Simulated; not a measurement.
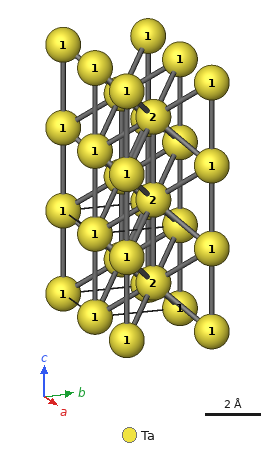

Crystalline Ta (set up in I4/mmm), before the relaxation. Style: ball-and-stick. Shown: the cell of the calculation, reduced to other axes, repeated 2 × 1 × 3 with one cell outlined, slightly off an axis. Lengths and directions refer to the drawn axes.

Case: uniaxial strain along a of -4.0 %; b, c and atoms relaxed.

Theory: DFT PBE, scalar-relativistic, plane waves, PAW.

The input:
```yaml
crystal:
  lattice:
    - [3.1862998955, 0.0, 0.0]
    - [0.0, 3.3522530151, 0.0]
    - [0.0, 0.0, 3.3522530151]
  atoms:
    - { symbol: Ta, position: [0.0, 0.0, 0.0] }
    - { symbol: Ta, position: [0.5, 0.5, 0.5] }
basis:
  ecutwfc: 420
kpoints:
  mp_grid: { grid: [16, 16, 16] }
hamiltonian:
  xc: pbe
scf:
  occupations: { method: gaussian, width: 0.1 }
output:
  forces: true
  stress: true
  eigenvalues: true
relax:
  adjacent_minimum: "off"
  f_tol: 0.008
  max_steps: 40
  cell: { stress_tol: 0.015, fix: [a, angles] }
```

Command:
```bash
dft run input.yaml --threads 1 --pin off --max-ram 2560MiB --backend cpu --events-out ev --progress --plain --runs-dir out
```

What does the optimiser find from here?

No atom moves by more than 0.005 Å relative to the cell. The drawn cell changes as follows: a = b 3.352 → 3.375 Å (+0.7 %), c unchanged at 3.186 Å; the volume changes by +1.4 %. Near-neighbour distances that change, for instance: Ta1–Ta1 3.352 → 3.375 Å, Ta1–Ta2 2.856 → 2.870 Å. The space group stays I4/mmm (No. 139). After 2 accepted moves (4 points after the start) the energy has fallen by 2.2 meV per atom. All forces vanish by symmetry, so only the cell relaxes. Pressure: 4.59 GPa at the start and 1.83 GPa at the end. The line search rejected the trial step at point 1 of the run, counted from 0. The SCF was repeated once at an unchanged geometry on a basis and grid sized afresh for the cell, which shifted the energy by 0.1 meV per atom at most. Cost: 32 s on 1 thread of Intel(R) Xeon(R) 6975P-C (Granite Rapids) (shared host), peak memory 0.56 GiB.

History of the run:

```tsv
step	E − E(0), meV/atom	pressure, GPa	volume, Å³/atom	note
0	0.00	4.59	17.903	
1	11.69	-4.54	18.786	rejected
2	-2.08	1.69	18.163	
3	-2.09	1.83	18.150	
4	-2.18	1.83	18.150	same geometry, new basis
```
